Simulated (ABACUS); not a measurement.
## Electronic-structure run, with input and output: Pb (part 1 of 2)

Pb (Fm-3m, 1 atom in the cell), computed with Kohn-Sham DFT of a periodic cell, PBE, SG15 ONCV 1.2 PBE, no spin polarisation (ABACUS 3.10.1).

The structure derives from an entry of the Crystallography Open Database.

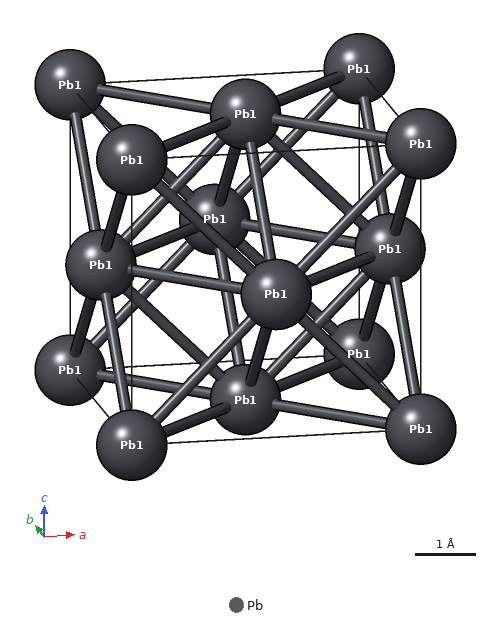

*The structure (ball-and-stick view of the cell 4 times as large as that of the calculation, set on its symmetry axes, seen slightly off an axis; atoms are numbered from 1 in the order of the input).*

Input
```
INPUT_PARAMETERS
suffix              Pb
calculation         scf
basis_type          lcao
pseudo_dir          ./
orbital_dir         ./
symmetry            1
dft_functional      pbe
ecutwfc             100
pseudo_rcut         10
nspin               1
nbands              17
ks_solver           genelpa
smearing_method     fd
smearing_sigma      0.00367493
scf_thr             1e-07
scf_nmax            100
mixing_type         broyden
mixing_beta         0.7
cal_force           1
cal_stress          1
out_mul             1
out_chg             1
out_pot             2
out_elf             1
```

File STRU
```
ATOMIC_SPECIES
Pb 207.2000 Pb_ONCV_PBE-1.2.upf

NUMERICAL_ORBITAL
Pb_confined-atom_8au_3s3p3d1f.orb

LATTICE_CONSTANT
1.8897261246

LATTICE_VECTORS
0.0000000000 2.4750200000 2.4750200000
2.4750200000 0.0000000000 2.4750200000
2.4750200000 2.4750200000 0.0000000000

ATOMIC_POSITIONS
Direct

Pb
0.0
1
0.0000000000 0.0000000000 0.0000000000 1 1 1
```

File KPT
```
K_POINTS
0
Gamma
8 8 8 0 0 0
```

Run on 4 threads of Intel Xeon @ 2.50GHz (Skylake/Cascade Lake), 16 GiB of memory available, shared host.

Run as:
```bash
OMP_NUM_THREADS=1 mpirun -np 4 abacus > log
```

Log
```
ABACUS v3.10.1

               Atomic-orbital Based Ab-initio Computation at UStc

 ------------------------------------------------------------------------------------

 READING GENERAL INFORMATION
                           global_out_dir = OUT.Pb/
                           global_in_card = INPUT
                               pseudo_dir = ./
                              orbital_dir = ./
                                    DSIZE = 4
                                    GSIZE = 1

 READING UNITCELL INFORMATION
                                    ntype = 1
                  lattice constant (Bohr) = 1.88973
              lattice constant (Angstrom) = 1

 READING ATOM TYPE 1
                               atom label = Pb
                      L=0, number of zeta = 3
                      L=1, number of zeta = 3
                      L=2, number of zeta = 3
                      L=3, number of zeta = 1
             number of atom for this type = 1

                        TOTAL ATOM NUMBER = 1
DIRECT COORDINATES
    atom                   x                   y                   z     mag                  vx                  vy                  vz
taud_Pb1            0.0000000000        0.0000000000        0.0000000000  0.0000        0.0000000000        0.0000000000        0.0000000000

                          Volume (Bohr^3) = 204.627
                             Volume (A^3) = 30.3225

 Lattice vectors: (Cartesian coordinate: in unit of a_0)
                   +0            +2.47502            +2.47502
             +2.47502                  +0            +2.47502
             +2.47502            +2.47502                  +0
 Reciprocal vectors: (Cartesian coordinate: in unit of 2 pi/a_0)
            -0.202019           +0.202019           +0.202019
            +0.202019           -0.202019           +0.202019
            +0.202019           +0.202019           -0.202019
 The esolver type has been set to : ksdft_lcao

                PAO radial cut off (Bohr) = 10

 Read in pseudopotential file is Pb_ONCV_PBE-1.2.upf
                     pseudopotential type = NC
          exchange-correlation functional = PBE
                 nonlocal core correction = 0
                        valence electrons = 14
                                     lmax = 3
                           number of zeta = 0
                     number of projectors = 8
                           L of projector = 0
                           L of projector = 0
                           L of projector = 1
                           L of projector = 1
                           L of projector = 2
                           L of projector = 2
                           L of projector = 3
                           L of projector = 3
     initial pseudo atomic orbital number = 0

 SETUP THE ELECTRONS NUMBER
            electron number of element Pb = 14
      total electron number of element Pb = 14
            AUTOSET number of electrons:  = 14
                           occupied bands = 7
                                   NLOCAL = 34
                                   NBANDS = 17
                                   NBANDS = 17
                                   NLOCAL = 34

%%%%%%%%%%%%%%%%%%%%%%%%%%%%%%%%%%%%%%%%%%%%%%%%%%%%%%%%%%%%%%%%%%%%%%%%%%%%%%%%%%%%%%%%%%%%%%%%%%%%%%%%%%
 Warning: the number of valence electrons in pseudopotential > 4 for Pb: [Xe] 4f14 5d10 6s2 6p2
 Pseudopotentials with additional electrons can yield (more) accurate outcomes, but may be less efficient.
 If you're confident that your chosen pseudopotential is appropriate, you can safely ignore this warning.
%%%%%%%%%%%%%%%%%%%%%%%%%%%%%%%%%%%%%%%%%%%%%%%%%%%%%%%%%%%%%%%%%%%%%%%%%%%%%%%%%%%%%%%%%%%%%%%%%%%%%%%%%%

 SETUP THE PLANE WAVE BASIS
 energy cutoff for charge/potential (unit:Ry) = 400
            fft grid for charge/potential = [ 45, 45, 45 ]
                        fft grid division = [ 3, 3, 3 ]
        big fft grid for charge/potential = [ 15, 15, 15 ]
                                     nbxx = 900
                                     nrxx = 24300

 SETUP PLANE WAVES FOR CHARGE/POTENTIAL
                    number of plane waves = 27581
                         number of sticks = 1201

 PARALLEL PW FOR CHARGE/POTENTIAL
     PROC   COLUMNS(POT)             PW
        1            300           6895
        2            300           6895
        3            300           6895
        4            301           6896
 --------------- sum -------------------
        4           1201          27581
                            number of |g| = 295
                                  max |g| = 36.0774
                                  min |g| = 0.122435

----------- Double Check Mixing Parameters Begin ------------
mixing_type: broyden
mixing_beta: 0.7
mixing_gg0: 1
mixing_gg0_min: 0.1
mixing_ndim: 8
----------- Double Check Mixing Parameters End ------------

 LATTICE VECTORS: (CARTESIAN COORDINATE: IN UNIT OF A0)
                   +0            +2.47502            +2.47502
             +2.47502                  +0            +2.47502
             +2.47502            +2.47502                  +0
                       right hand lattice = 1
                                   NORM_A = 3.50021
                                   NORM_B = 3.50021
                                   NORM_C = 3.50021
                           ALPHA (DEGREE) = 60
                           BETA  (DEGREE) = 60
                           GAMMA (DEGREE) = 60

 The lattice vectors have been changed (STRU_SIMPLE.cif)

(for optimal symmetric configuration:)
                             BRAVAIS TYPE = 3
                     BRAVAIS LATTICE NAME = 03. Cubic F (face-centered)
                                    ibrav = 3
                                    IBRAV = 3
                                  BRAVAIS = FACE CENTERED CUBIC
                       LATTICE CONSTANT A = 4.95004
Original cell was already a primitive cell.
                        ROTATION MATRICES = 48
              PURE POINT GROUP OPERATIONS = 48
                   SPACE GROUP OPERATIONS = 48
                              POINT GROUP = O_h
               POINT GROUP IN SPACE GROUP = O_h

 SETUP K-POINTS
                                    nspin = 1
                   Input type of k points = Monkhorst-Pack(Gamma)
                                   nkstot = 512
                       right hand lattice = 1
(for reciprocal lattice: )
                             BRAVAIS TYPE = 2
                     BRAVAIS LATTICE NAME = 02. Cubic I (body-centered)
                                    ibrav = 2
                       right hand lattice = 1
(for k-lattice: )
                             BRAVAIS TYPE = 2
                     BRAVAIS LATTICE NAME = 02. Cubic I (body-centered)
                                    ibrav = 2
                       right hand lattice = 1
                        ROTATION MATRICES = 48
                               nkstot_ibz = 29
K-POINTS REDUCTION ACCORDING TO SYMMETRY
     IBZ    DIRECT_X    DIRECT_Y    DIRECT_Z  WEIGHT  ibz2bz
       1  0.00000000  0.00000000  0.00000000  0.0020       0
       2  0.12500000  0.12500000  0.12500000  0.0156       1
       3  0.25000000  0.25000000  0.25000000  0.0156       2
       4  0.37500000  0.37500000  0.37500000  0.0156       3
       5  0.50000000  0.50000000  0.50000000  0.0078       4
       6  0.12500000  0.12500000  0.00000000  0.0117       9
       7  0.25000000  0.25000000  0.12500000  0.0469      10
       8  0.37500000  0.37500000  0.25000000  0.0469      11
       9  0.50000000  0.50000000  0.37500000  0.0469      12
      10  0.50000000  0.37500000  0.37500000  0.0469      13
      11  0.37500000  0.25000000  0.25000000  0.0469      14
      12  0.12500000  0.12500000  0.25000000  0.0234      15
      13  0.25000000  0.25000000  0.00000000  0.0117      18
      14  0.37500000  0.37500000  0.12500000  0.0469      19
      15  0.50000000  0.50000000  0.25000000  0.0469      20
      16 -0.37500000  0.37500000  0.37500000  0.0469      21
      17  0.50000000  0.25000000  0.25000000  0.0234      22
      18  0.37500000  0.37500000  0.00000000  0.0117      27
      19  0.50000000  0.50000000  0.12500000  0.0469      28
      20 -0.25000000  0.37500000  0.37500000  0.0234      29
      21  0.50000000  0.50000000  0.00000000  0.0059      36
      22  0.37500000  0.25000000  0.12500000  0.0469      83
      23  0.50000000  0.37500000  0.25000000  0.0938      84
      24  0.50000000  0.37500000 -0.37500000  0.0469      85
      25  0.50000000  0.37500000  0.12500000  0.0469      92
      26  0.50000000  0.37500000 -0.25000000  0.0938      93
      27 -0.37500000  0.37500000  0.25000000  0.0469      94
      28 -0.12500000  0.50000000  0.37500000  0.0234     101
      29  0.50000000  0.25000000 -0.25000000  0.0117     166

                               nkstot now = 29
[... K-POINTS DIRECT COORDINATES: 29 rows ...]

           k-point number in this process = 29
       minimum distributed K point number = 29
[... stars of the k points ...]

[... K-POINTS CARTESIAN COORDINATES: 29 rows ...]

[... K-POINTS DIRECT COORDINATES: 29 rows ...]

 SETUP PLANE WAVES FOR WAVE FUNCTIONS
     energy cutoff for wavefunc (unit:Ry) = 100
              fft grid for wave functions = [ 45, 45, 45 ]
                    number of plane waves = 4573
                         number of sticks = 361

 PARALLEL PW FOR WAVE FUNCTIONS
     PROC   COLUMNS(POT)             PW
        1             91           1145
        2             90           1142
        3             90           1142
        4             90           1144
 --------------- sum -------------------
        4            361           4573

 SET NONLOCAL PSEUDOPOTENTIAL PROJECTORS
 max number of nonlocal projetors among all species is 8

 -------------------------------------------
 SELF-CONSISTENT
 -------------------------------------------

 SETUP SEARCHING RADIUS FOR PROGRAM TO SEARCH ADJACENT ATOMS
                  longest orb rcut (Bohr) = 8
   longest nonlocal projector rcut (Bohr) = 3.68
                     search radius (Bohr) = 23.4
              searching radius is (Bohr)) = 23.4
         searching radius unit is (Bohr)) = 1.89
                         PeriodicBoundary = 1
                        Radius(unit:lat0) = 12.4
                                   glayer = [ 6, 6, 6 ]
                             glayer_minus = [ 5, 5, 5 ]

Find the coordinate range of the input atom(unit:lat0).
                                  min_tau = [ -24.8, -24.8, -24.8 ]
                                  max_tau = [ 24.8, 24.8, 24.8 ]
                                BoxNumber = [ 11, 11, 11 ]

 SETUP EXTENDED REAL SPACE GRID FOR GRID INTEGRATION
                          real space grid = [ 45, 45, 45 ]
                 big cell numbers in grid = [ 15, 15, 15 ]
             meshcell numbers in big cell = [ 3, 3, 3 ]
                        extended fft grid = [ 23, 23, 23 ]
                dimension of extened grid = [ 62, 62, 62 ]
                            UnitCellTotal = 125
              Atom number in sub-FFT-grid = 1
    Local orbitals number in sub-FFT-grid = 34
                                ParaV.nnr = 71961
                                 init_chg = atomic

 LCAO ALGORITHM --------------- ION=   1  ELEC=   1--------------------------------

 Density error is 0.0217006504012
----------------------------------------------------------
     Energy           Rydberg                 eV
----------------------------------------------------------
 E_KohnSham     -112.8932983300      -1535.9921233026
 E_Harris       -113.5160028743      -1544.4644532743
 E_Fermi        0.9154384259         12.4551787610
----------------------------------------------------------

 LCAO ALGORITHM --------------- ION=   1  ELEC=   2--------------------------------

 Density error is 0.00466597605696
----------------------------------------------------------
     Energy           Rydberg                 eV
----------------------------------------------------------
 E_KohnSham     -112.8944411712      -1536.0076724540
 E_Harris       -112.9476609435      -1536.7317646030
 E_Fermi        0.9072388290         12.3436175209
----------------------------------------------------------

 LCAO ALGORITHM --------------- ION=   1  ELEC=   3--------------------------------

 Density error is 0.00165296619911
----------------------------------------------------------
     Energy           Rydberg                 eV
```
